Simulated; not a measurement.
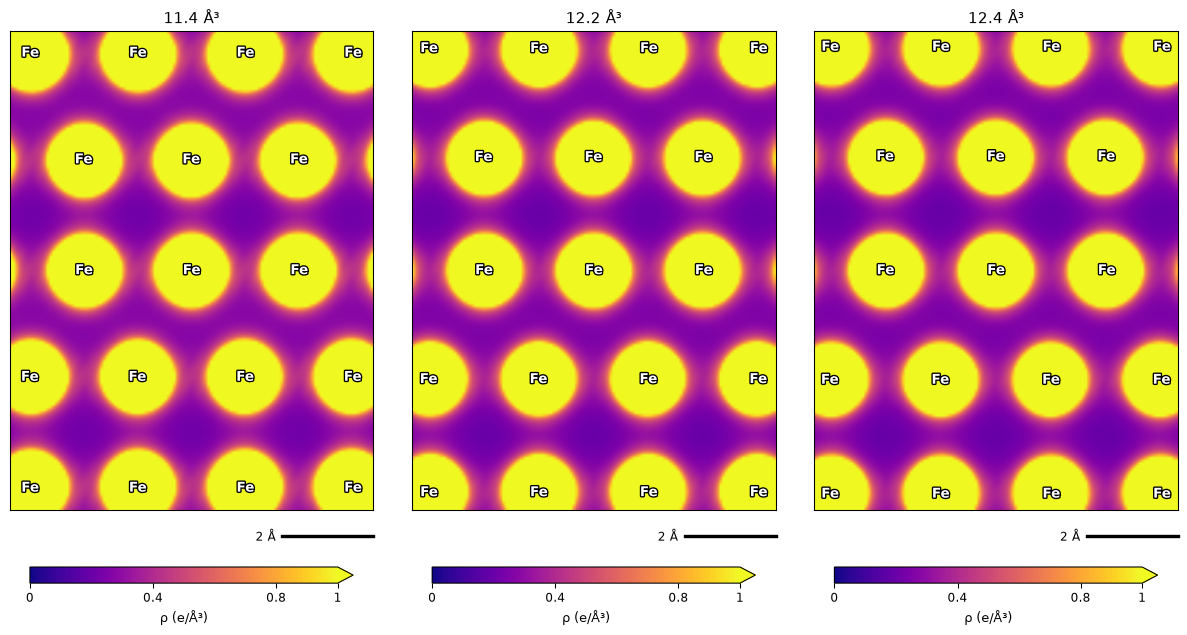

Fe. The valence electron density of cells scaled evenly to different volumes (given per atom above each panel), on the (011̄) plane of each (indices in the axes of the cell below), at one length scale and on one colour scale.

A structure from a database of computed crystals, not necessarily the ambient phase; spin-polarised.

Theory: Kohn-Sham DFT of a periodic cell, r2SCAN, built-in PAW.

The density is the valence pseudo-density of a PAW calculation; it isn't the true density close to the nuclei.

The largest cell:

```
Fe
1.0
     2.43137    0.00000    0.00000
     1.20921    2.37429    0.00000
     0.00731   -0.00016    4.30139
Fe
2
Direct
  0.13700 0.22948 0.25000
  0.86300 0.77052 0.75000
```

| volume (Å³/atom) | Fe–Fe contact in the plane (Å) | ρ at its midpoint (e/Å³) | pressure (GPa) | largest moment (μB) | 
| --- | --- | --- | --- | --- |
| 11.44 | 2.366 | 0.432 | 11.9 | 2.82 | 
| 11.69 | 2.383 | ? | ? | ? | 
| 12.17 | 2.415 | 0.389 | 0.5 | 2.91 | 
| 12.42 | 2.431 | 0.378 | −2.7 | 2.94 | 

> What values belong in the row with question marks?

Over the known rows ln ρ falls by 2.07 per Å of Fe–Fe distance (a least-squares line), which gives 0.417 e/Å³ at 2.383 Å; the calculation gives 0.419 e/Å³. For the pressure, a straight line in volume between the neighbouring rows gives 8.0 GPa; the calculation gives 7.7. For the largest moment, a straight line in volume between the neighbouring rows gives 2.85 μB; the calculation gives 2.86.

Run times: 4 timed runs behind this (r2SCAN single point; inputs of 2 atoms) needed 88 to 97 s of wall time each, on 2 threads of Intel Xeon at 2.5 GHz (Skylake/Cascade Lake). Launch command: `dft run input.yaml --threads 2 --pin off --max-ram 5632MiB --backend cpu --events-out ev --progress --plain --runs-dir out`. The hosts were shared, so the times are rough. The program was a development build.
